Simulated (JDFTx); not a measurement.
InP: geometry relaxation (part 2 of 2)

InP (P6₃mc, 4 atoms in the cell); Kohn-Sham DFT of a periodic cell, LDA, PseudoDojo-SR-LDA-0.4.1-standard, no spin polarisation (JDFTx 1.7.0 (patched build)); cutoff 952.4 eV, 6×6×3 k-mesh, fermi-dirac of 0.05 eV. The structure derives from a Materials Project entry.

### Log, continued
```
-------- Electronic minimization -----------
Will mix electronic density at each iteration.
	FillingsUpdate:  mu: +0.278407194  nElectrons: 36.000000
	FillingsUpdate:  mu: +0.277414210  nElectrons: 36.000000
SCF: Cycle:  0   F: -126.815216262963887   dF: -9.091e-06   |Residual|: 5.101e-04   |deigs|: 2.667e-05
	FillingsUpdate:  mu: +0.277419408  nElectrons: 36.000000
SCF: Cycle:  1   F: -126.815216758743205   dF: -4.958e-07   |Residual|: 2.471e-04   |deigs|: 6.387e-05
	FillingsUpdate:  mu: +0.277425231  nElectrons: 36.000000
SCF: Cycle:  2   F: -126.815216878165657   dF: -1.194e-07   |Residual|: 7.772e-05   |deigs|: 5.512e-05
	FillingsUpdate:  mu: +0.277427039  nElectrons: 36.000000
SCF: Cycle:  3   F: -126.815216892532177   dF: -1.437e-08   |Residual|: 4.193e-05   |deigs|: 9.781e-06
	FillingsUpdate:  mu: +0.277429030  nElectrons: 36.000000
SCF: Cycle:  4   F: -126.815216896930920   dF: -4.399e-09   |Residual|: 1.117e-05   |deigs|: 7.090e-06
	FillingsUpdate:  mu: +0.277428875  nElectrons: 36.000000
SCF: Cycle:  5   F: -126.815216898540314   dF: -1.609e-09   |Residual|: 7.344e-06   |deigs|: 7.483e-06
	FillingsUpdate:  mu: +0.277429159  nElectrons: 36.000000
SCF: Cycle:  6   F: -126.815216899317221   dF: -7.769e-10   |Residual|: 1.453e-06   |deigs|: 2.019e-05
	FillingsUpdate:  mu: +0.277429175  nElectrons: 36.000000
SCF: Cycle:  7   F: -126.815216899607208   dF: -2.900e-10   |Residual|: 1.458e-06   |deigs|: 1.052e-05
SCF: Converged (|Delta E|<1.000000e-09 for 2 iters).

Setting wave functions to eigenvectors of Hamiltonian
# Lattice vectors:
R =
[      7.76497     -3.88248            0  ]
[ -2.44241e-12      6.72466            0  ]
[            0            0      12.7468  ]
unit cell volume = 665.597

# Strain tensor in Cartesian coordinates:
[    -0.014171 -3.10005e-13            0  ]
[ -3.10085e-13    -0.014171            0  ]
[            0            0   -0.0138402  ]

# Stress tensor in Cartesian coordinates [Eh/a0^3]:
[  1.57881e-06            0            0  ]
[            0  1.57881e-06            0  ]
[            0            0 -3.30495e-06  ]

# Ionic positions in cartesian coordinates:
ion In   0.000000000097174   4.483106648383518   0.005361095483902 1
ion In   3.882484245489251   2.241553324190538   6.378767946193205 1
ion P   0.000000000097174   4.483106648383518   4.774706789341635 1
ion P   3.882484245489251   2.241553324190538  11.148113640050939 1

# Forces in Cartesian coordinates:
force In  -0.000000000000000   0.000000000000000  -0.000289496154700 1
force In  -0.000000000000000   0.000000000000000  -0.000289496154700 1
force P   0.000000000000000   0.000000000000000   0.000279483701210 1
force P  -0.000000000000000  -0.000000000000000   0.000279483701210 1

# Energy components:
   Eewald =      -90.2432678869639062
       EH =       36.4697652328916462
     Eloc =     -110.1486057147011621
      Enl =      -27.3955039540321827
      Exc =      -43.5840027638456675
 Exc_core =       19.6220192047068949
       KE =       88.4643800485388709
-------------------------------------
     Etot =     -126.8152158334055031
       TS =        0.0000010662017103
-------------------------------------
        F =     -126.8152168996072078

LatticeMinimize: Iter:   3  F: -126.815216899607208  |grad|_K:  6.431e-04  alpha:  1.000e+00  linmin:  1.786e-01

#--- Lowdin population analysis ---
# oxidation-state In +0.278 +0.278
# oxidation-state P -0.242 -0.242

-------- Electronic minimization -----------
Will mix electronic density at each iteration.
	FillingsUpdate:  mu: +0.277429175  nElectrons: 36.000000
	FillingsUpdate:  mu: +0.277312886  nElectrons: 36.000000
SCF: Cycle:  0   F: -126.815217731808929   dF: -1.089e-06   |Residual|: 2.800e-04   |deigs|: 6.090e-06
	FillingsUpdate:  mu: +0.277318388  nElectrons: 36.000000
SCF: Cycle:  1   F: -126.815217917974536   dF: -1.862e-07   |Residual|: 1.437e-04   |deigs|: 9.565e-06
	FillingsUpdate:  mu: +0.277322451  nElectrons: 36.000000
[... 4 further cycles ...]
SCF: Cycle:  6   F: -126.815217987340148   dF: -7.358e-10   |Residual|: 1.210e-06   |deigs|: 1.574e-05
	FillingsUpdate:  mu: +0.277323361  nElectrons: 36.000000
SCF: Cycle:  7   F: -126.815217987532762   dF: -1.926e-10   |Residual|: 6.167e-07   |deigs|: 9.843e-06
SCF: Converged (|Delta E|<1.000000e-09 for 2 iters).

Setting wave functions to eigenvectors of Hamiltonian
# Lattice vectors:
R =
[      7.76473     -3.88236            0  ]
[ -2.44748e-12      6.72445            0  ]
[            0            0      12.7494  ]
unit cell volume = 665.693

# Strain tensor in Cartesian coordinates:
[   -0.0142016  -3.1063e-13            0  ]
[ -3.10729e-13   -0.0142016            0  ]
[            0            0   -0.0136379  ]

# Stress tensor in Cartesian coordinates [Eh/a0^3]:
[  6.61224e-07            0            0  ]
[            0  6.61224e-07            0  ]
[            0            0 -5.48945e-07  ]

# Ionic positions in cartesian coordinates:
ion In   0.000000000097168   4.482967508999361   0.003916054131783 1
ion In   3.882363747247896   2.241483754498457   6.378630205802285 1
ion P   0.000000000097168   4.482967508999361   4.777132309029249 1
ion P   3.882363747247896   2.241483754498457  11.151846460699751 1

# Forces in Cartesian coordinates:
force In  -0.000000000000000   0.000000000000000   0.000020378539073 1
force In  -0.000000000000000   0.000000000000000   0.000020378539073 1
force P   0.000000000000000   0.000000000000000  -0.000008356045783 1
force P  -0.000000000000000  -0.000000000000000  -0.000008356045783 1

# Energy components:
   Eewald =      -90.2387124554242632
       EH =       36.4722832261865904
     Eloc =     -110.1554996464285665
      Enl =      -27.3956545642053513
      Exc =      -43.5838567276532984
 Exc_core =       19.6220192039438643
       KE =       88.4642040385518129
-------------------------------------
     Etot =     -126.8152169250292474
       TS =        0.0000010625035182
-------------------------------------
        F =     -126.8152179875327619

LatticeMinimize: Iter:   4  F: -126.815217987532762  |grad|_K:  8.643e-05  alpha:  1.000e+00  linmin: -9.160e-03

#--- Lowdin population analysis ---
# oxidation-state In +0.278 +0.278
# oxidation-state P -0.242 -0.242

-------- Electronic minimization -----------
Will mix electronic density at each iteration.
	FillingsUpdate:  mu: +0.277323361  nElectrons: 36.000000
	FillingsUpdate:  mu: +0.277345949  nElectrons: 36.000000
SCF: Cycle:  0   F: -126.815218017661607   dF: -4.886e-09   |Residual|: 3.940e-06   |deigs|: 3.940e-06
	FillingsUpdate:  mu: +0.277345729  nElectrons: 36.000000
SCF: Cycle:  1   F: -126.815218021744926   dF: -4.083e-09   |Residual|: 7.503e-06   |deigs|: 5.967e-06
	FillingsUpdate:  mu: +0.277345722  nElectrons: 36.000000
SCF: Cycle:  2   F: -126.815218021907270   dF: -1.623e-10   |Residual|: 7.210e-06   |deigs|: 3.110e-06
	FillingsUpdate:  mu: +0.277345723  nElectrons: 36.000000
SCF: Cycle:  3   F: -126.815218021918326   dF: -1.106e-11   |Residual|: 7.720e-06   |deigs|: 2.445e-06
SCF: Converged (|Delta E|<1.000000e-09 for 2 iters).

Setting wave functions to eigenvectors of Hamiltonian
# Lattice vectors:
R =
[      7.76449     -3.88225            0  ]
[ -2.45242e-12      6.72425            0  ]
[            0            0      12.7497  ]
unit cell volume = 665.668

# Strain tensor in Cartesian coordinates:
[   -0.0142314 -3.11209e-13            0  ]
[ -3.11355e-13   -0.0142314            0  ]
[            0            0    -0.013615  ]

# Stress tensor in Cartesian coordinates [Eh/a0^3]:
[  4.20207e-07            0            0  ]
[            0  4.20207e-07            0  ]
[            0            0 -6.59028e-07  ]

# Ionic positions in cartesian coordinates:
ion In   0.000000000097163   4.482832077526394   0.003974711832269 1
ion In   3.882246460151826   2.241416038761971   6.378836700159055 1
ion P   0.000000000097163   4.482832077526394   4.777184529116649 1
ion P   3.882246460151826   2.241416038761971  11.152046517443438 1

# Forces in Cartesian coordinates:
force In   0.000000000000000  -0.000000000000000   0.000010840927865 1
force In  -0.000000000000000   0.000000000000000   0.000010840927865 1
force P  -0.000000000000000   0.000000000000000  -0.000003688161231 1
force P   0.000000000000000  -0.000000000000000  -0.000003688161231 1

# Energy components:
   Eewald =      -90.2398770735496925
       EH =       36.4715962728560683
     Eloc =     -110.1536694537814469
      Enl =      -27.3955912310242766
      Exc =      -43.5838863479500915
 Exc_core =       19.6220192042488222
       KE =       88.4641916693783372
-------------------------------------
     Etot =     -126.8152169598222514
       TS =        0.0000010620960691
-------------------------------------
        F =     -126.8152180219183265

LatticeMinimize: Iter:   5  F: -126.815218021918326  |grad|_K:  6.827e-05  alpha:  1.000e+00  linmin: -3.840e-01

#--- Lowdin population analysis ---
# oxidation-state In +0.278 +0.278
# oxidation-state P -0.242 -0.242

-------- Electronic minimization -----------
Will mix electronic density at each iteration.
	FillingsUpdate:  mu: +0.277345723  nElectrons: 36.000000
	FillingsUpdate:  mu: +0.277350936  nElectrons: 36.000000
SCF: Cycle:  0   F: -126.815218055589753   dF: -1.617e-08   |Residual|: 1.064e-05   |deigs|: 2.780e-06
	FillingsUpdate:  mu: +0.277350893  nElectrons: 36.000000
SCF: Cycle:  1   F: -126.815218060980214   dF: -5.390e-09   |Residual|: 1.323e-05   |deigs|: 3.281e-06
	FillingsUpdate:  mu: +0.277350827  nElectrons: 36.000000
SCF: Cycle:  2   F: -126.815218061209364   dF: -2.292e-10   |Residual|: 1.641e-05   |deigs|: 2.378e-06
	FillingsUpdate:  mu: +0.277351062  nElectrons: 36.000000
SCF: Cycle:  3   F: -126.815218061569453   dF: -3.601e-10   |Residual|: 8.088e-06   |deigs|: 2.799e-06
SCF: Converged (|Delta E|<1.000000e-09 for 2 iters).

Setting wave functions to eigenvectors of Hamiltonian
# Lattice vectors:
R =
[       7.7642      -3.8821            0  ]
[ -2.45862e-12      6.72399            0  ]
[            0            0      12.7506  ]
unit cell volume = 665.661

# Strain tensor in Cartesian coordinates:
[   -0.0142688 -3.12015e-13            0  ]
[ -3.12143e-13   -0.0142688            0  ]
[            0            0   -0.0135511  ]

# Stress tensor in Cartesian coordinates [Eh/a0^3]:
[  3.94355e-07            0            0  ]
[            0  3.94355e-07            0  ]
[            0            0 -2.50568e-07  ]

# Ionic positions in cartesian coordinates:
ion In   0.000000000097155   4.482661846638317   0.004007143165844 1
ion In   3.882099035878230   2.241330923317930   6.379282580572585 1
ion P   0.000000000097155   4.482661846638317   4.777462185419937 1
ion P   3.882099035878230   2.241330923317930  11.152737622826679 1

# Forces in Cartesian coordinates:
force In   0.000000000000000  -0.000000000000000   0.000000164024349 1
force In   0.000000000000000   0.000000000000000   0.000000164024349 1
force P  -0.000000000000000  -0.000000000000000  -0.000013968778507 1
force P   0.000000000000000   0.000000000000000  -0.000013968778507 1

# Energy components:
   Eewald =      -90.2402746303471019
       EH =       36.4714198763918205
     Eloc =     -110.1531442345887086
      Enl =      -27.3956072176146428
      Exc =      -43.5839096544912294
 Exc_core =       19.6220192044746717
       KE =       88.4642796582747764
-------------------------------------
     Etot =     -126.8152169979004071
       TS =        0.0000010636690468
-------------------------------------
        F =     -126.8152180615694533

LatticeMinimize: Iter:   6  F: -126.815218061569453  |grad|_K:  4.808e-05  alpha:  1.000e+00  linmin: -7.333e-01
LatticeMinimize: Converged (|Delta F|<1.000000e-06 for 2 iters).

#--- Lowdin population analysis ---
# oxidation-state In +0.278 +0.278
# oxidation-state P -0.242 -0.242

Dumping 'run.eigStats' ...
	eMin: -0.268446 at state 6 ( [ +0.000000 +0.500000 +0.000000 ] spin 0 )
	HOMO: +0.264600 at state 0 ( [ +0.000000 +0.000000 +0.000000 ] spin 0 )
	mu  : +0.277351
	LUMO: +0.288728 at state 0 ( [ +0.000000 +0.000000 +0.000000 ] spin 0 )
	eMax: +0.547488 at state 13 ( [ +0.333333 +0.333333 +0.333333 ] spin 0 )
	HOMO-LUMO gap: +0.024127
	Optical gap  : +0.024127 at state 0 ( [ +0.000000 +0.000000 +0.000000 ] spin 0 )
Done!
```

### Trajectory as extended XYZ (Å, eV, eV/Å), 7 frames, from step=0 to step=6
```
4
Lattice="4.1681 0.0000 0.0000 -2.0841 3.6097 0.0000 0.0000 0.0000 6.8400" Properties=species:S:1:pos:R:3:forces:R:3 step=0 energy=-3450.77980
In    0.0000    2.4065    0.0013    0.0000   0.0000  -0.0027
In    2.0841    1.2032    3.4213    0.0000   0.0000  -0.0027
P     0.0000    2.4065    2.5637    0.0000   0.0000   0.0026
P     2.0841    1.2032    5.9837    0.0000   0.0000   0.0026
4
Lattice="4.1578 -0.0000 0.0000 -2.0789 3.6007 0.0000 0.0000 0.0000 6.8232" Properties=species:S:1:pos:R:3:forces:R:3 step=1 energy=-3450.79180
In    0.0000    2.4005    0.0013    0.0000   0.0000   0.0007
In    2.0789    1.2002    3.4129    0.0000   0.0000   0.0007
P     0.0000    2.4005    2.5575    0.0000   0.0000  -0.0005
P     2.0789    1.2002    5.9691    0.0000   0.0000  -0.0005
4
Lattice="4.1069 -0.0000 0.0000 -2.0535 3.5567 0.0000 0.0000 0.0000 6.7407" Properties=species:S:1:pos:R:3:forces:R:3 step=2 energy=-3450.81779
In    0.0000    2.3711    0.0014    0.0000   0.0000   0.0084
In    2.0535    1.1856    3.3717    0.0000   0.0000   0.0084
P     0.0000    2.3711    2.5264    0.0000   0.0000  -0.0084
P     2.0535    1.1856    5.8967    0.0000   0.0000  -0.0084
4
Lattice="4.1090 -0.0000 0.0000 -2.0545 3.5585 0.0000 0.0000 0.0000 6.7453" Properties=species:S:1:pos:R:3:forces:R:3 step=3 energy=-3450.81785
In    0.0000    2.3724    0.0028    0.0000   0.0000  -0.0149
In    2.0545    1.1862    3.3755    0.0000   0.0000  -0.0149
P     0.0000    2.3724    2.5267    0.0000   0.0000   0.0144
P     2.0545    1.1862    5.8993    0.0000   0.0000   0.0144
4
Lattice="4.1089 -0.0000 0.0000 -2.0545 3.5584 0.0000 0.0000 0.0000 6.7467" Properties=species:S:1:pos:R:3:forces:R:3 step=4 energy=-3450.81788
In    0.0000    2.3723    0.0021    0.0000   0.0000   0.0010
In    2.0545    1.1861    3.3754    0.0000   0.0000   0.0010
P     0.0000    2.3723    2.5279    0.0000   0.0000  -0.0004
P     2.0545    1.1861    5.9013    0.0000   0.0000  -0.0004
4
Lattice="4.1088 -0.0000 0.0000 -2.0544 3.5583 0.0000 0.0000 0.0000 6.7469" Properties=species:S:1:pos:R:3:forces:R:3 step=5 energy=-3450.81788
In    0.0000    2.3722    0.0021    0.0000   0.0000   0.0006
In    2.0544    1.1861    3.3755    0.0000   0.0000   0.0006
P     0.0000    2.3722    2.5280    0.0000   0.0000  -0.0002
P     2.0544    1.1861    5.9014    0.0000   0.0000  -0.0002
4
Lattice="4.1086 -0.0000 0.0000 -2.0543 3.5582 0.0000 0.0000 0.0000 6.7473" Properties=species:S:1:pos:R:3:forces:R:3 step=6 energy=-3450.81788
In    0.0000    2.3721    0.0021    0.0000   0.0000   0.0000
In    2.0543    1.1861    3.3758    0.0000   0.0000   0.0000
P     0.0000    2.3721    2.5281    0.0000   0.0000  -0.0007
P     2.0543    1.1861    5.9018    0.0000   0.0000  -0.0007
```

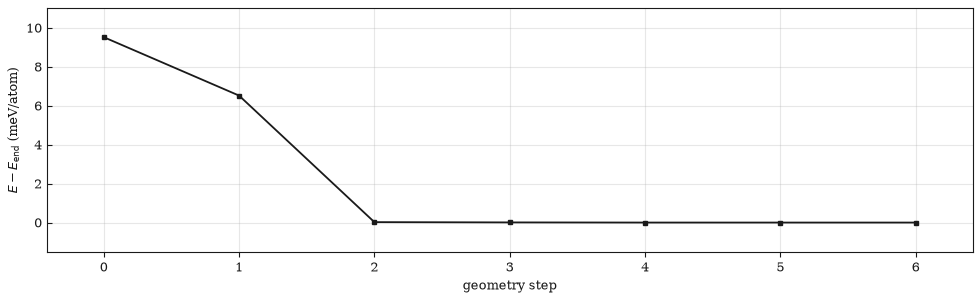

*Progress of the relaxation, step by step (steps are counted from 0).*

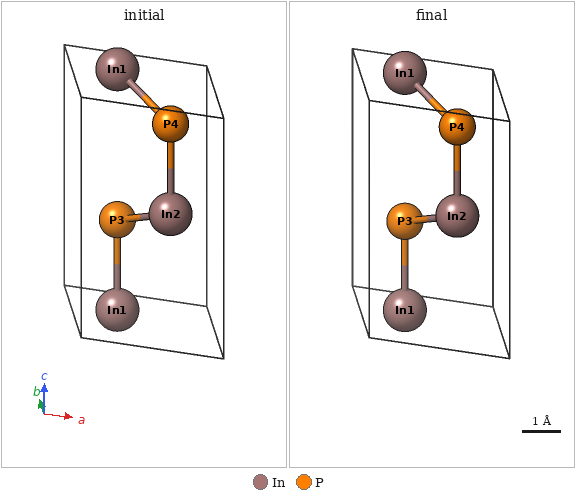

*Before (left) and after (right) the relaxation, at one scale (ball-and-stick view of the cell of the calculation, seen at an oblique angle).*

No atom moves by more than 0.005 Å relative to the cell. The volume changes by −4.1 %, with a = b 4.168 → 4.109 Å (−1.4 %), c 6.840 → 6.747 Å (−1.4 %). Distances before and after: In1–P3 2.562 → 2.526 Å, In1–P4 2.555 → 2.519 Å. The space group stays P6_3mc (No. 186). The energy falls by 9.5 meV per atom in 6 geometry steps. The largest force component goes from 0.0027 to 0.00072 eV/Å. (Atoms are counted from 1 in the order of the input.)

This output came from the following input.

### Input file
```
lattice \
    7.8765875919    -3.9382937958     0.0000000000 \
    0.0000000000     6.8213249496     0.0000000000 \
    0.0000000000     0.0000000000    12.9257079275
coords-type Cartesian
ion In    -0.0000000003     4.5475499666     0.0025366702 1
ion In     3.9382937964     2.2737749830     6.4653906339 1
ion P     -0.0000000003     4.5475499666     4.8446167283 1
ion P      3.9382937964     2.2737749830    11.3074706921 1

ion-species pseudo/In.upf
ion-species pseudo/P.upf
elec-cutoff 35 280
elec-ex-corr lda-PW
kpoint-folding 6 6 3
elec-smearing Fermi 0.0018374661
elec-n-bands 25
electronic-SCF nIterations 100 energyDiffThreshold 1e-09
electronic-minimize nIterations 30 energyDiffThreshold 1e-7
forces-output-coords Cartesian
lattice-minimize nIterations 40 energyDiffThreshold 1e-6

dump-name run.$VAR
dump End Ecomponents EigStats BandEigs Kpoints Forces Stress ElecDensity Dtot KEdensity
```

Run as:
```bash
jdftx -c 1 -i InP.in -o InP.out
```

### Results in brief

- outcome: converged
- space group (tolerance 0.01 Å): P6₃mc (186)
- electrons treated: 36
- free energy: −3450.8179 eV
- Fermi energy: 7.547 eV
- gap on the k-point mesh: 0.66 eV
- pressure: −0.01 GPa
- final volume: 98.64 Å³
- largest force (length of the vector) at the end: 0.001 eV/Å
- final cell: a = 4.109 Å, b = 4.109 Å, c = 6.747 Å, α = 90.00°, β = 90.00°, γ = 120.00°
- hardware: 1 thread of Arm Neoverse V1, 24 GiB of memory available, shared host
